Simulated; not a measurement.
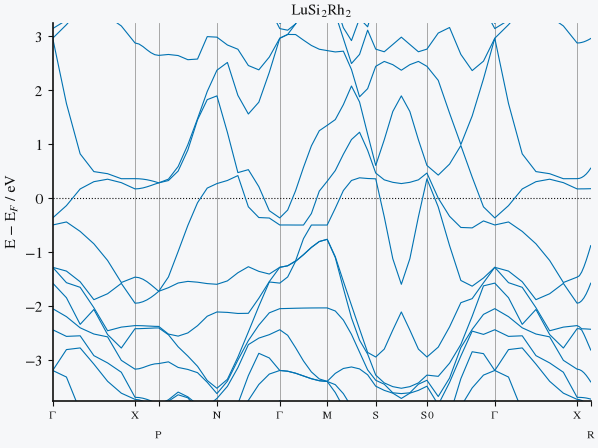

Band structure. Energies are counted from the Fermi level. The path runs straight from each named point to the next. The path has few k points, so lines between them are rough.

The input:

```
crystal:
  lattice:
    - [0.0, 4.002274, 0.0]
    - [4.002274, 0.0, 0.0]
    - [2.001137, 2.001137, -4.911654]
  atoms:
    - { symbol: Si, position: [0.362, 0.362, 0.276] }
    - { symbol: Si, position: [0.638, 0.638, 0.724] }
    - { symbol: Lu, position: [0.0, 0.0, 0.0] }
    - { symbol: Rh, position: [0.75, 0.25, 0.5] }
    - { symbol: Rh, position: [0.25, 0.75, 0.5] }
  symmetry: { tolerance: 0.0003 }
kpoints:
  mp_grid: { grid: [9, 9, 9], shift: [0, 0, 0] }
  band_path:
    path:
      - [0.0, 0.0, 0.0]
      - [0.5, 0.5, 0.5]
      - [0.5, 0.5, 0.25]
      - [0.0, 0.5, 0.0]
      - [0.0, 0.0, 0.0]
      - [0.0, 0.0, -0.5]
      - [0.0, 0.41700191, -0.29149905]
      - [0.0, 0.58299809, 0.29149905]
      - [0.0, 0.0, 0.0]
      - [0.5, 0.5, 0.5]
      - [0.41700191, 0.58299809, 0.5]
    npoints: 6
magnetization:
  spin_polarized: false
scf:
  occupations: { method: fermi_dirac, width: 0.0908 }
  lower_state_search: "off"
  max_iter: 200
hamiltonian:
  pseudopotentials: { kind: paw }
  xc: pbesol
basis:
  ecutwfc: 420
  fft_grid_basis: typed
output:
  forces: true
  stress: true
  eigenvalues: true
  bader: true
  populations: true
  elf: true
  write_potential: true
  volumetric_format: npy
  dos:
    e_range: [-12, 8]
    de: 0.05
    projected: { site_lists: { Lu: [Lu], Rh: [Rh], Si: [Si] } }
checkpoint:
  read: saved_state
```

**Metal, semiconductor or insulator?**

A metal: bands cross the Fermi level along this path.

**Which levels at N lie nearest to the Fermi level?**

At N the nearest levels lie 1.60 eV below and 0.27 eV above the Fermi level.

The atoms aren't at rest in this cell (largest force 3.2 eV/Å), so the relaxed material can differ. The cell is at 7 GPa in this functional. Spin-orbit coupling is left out, which matters for Lu.

Cost: the run behind this (5 atoms in its input) took 45 s of wall time on one thread (processor not recorded). The program was a development build.
